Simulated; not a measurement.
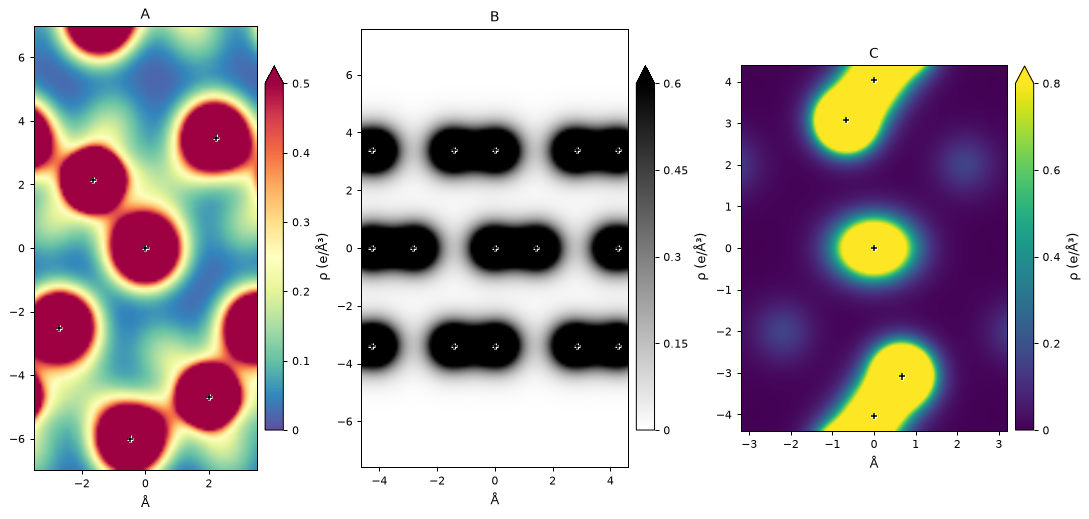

The valence electron density of 3 systems, each on a plane through atoms (crosses mark nuclei in the plane).

Computed with DFT PBE+D3(BJ), scalar-relativistic, plane waves, PAW.

System 1: Te₂Mo, the (010) plane of the conventional cell. Space group P2₁/m; computed without spin polarisation.

System 2: C (slab), the (110) plane of the calculation cell, a cut from vacuum to vacuum. 

System 3: CO₂, the (110) plane of the conventional cell. Space group Pa-3.

Question: Match each panel to its system.

Answer: Panel A is system 1, Te₂Mo: the plane holds Te and Mo. Te–Mo (2.71 Å): ρ is about 0.43 e/Å³ halfway. Panel B is system 2, C: the plane holds C. C–C (1.42 Å): the density is about 2 e/Å³ at the midpoint. Panel C is system 3, CO₂: the plane holds C and O. C–O (1.17 Å): the density is about 3.6 e/Å³ at the midpoint.

Timing: 3 timed runs behind this (PBE+D3(BJ) cell relaxation; inputs of 6 to 12 atoms) took 13 s to 3.3 min of wall time each, on 4 to 8 threads of Arm Neoverse V1. The hosts were shared, and the program was a development build.
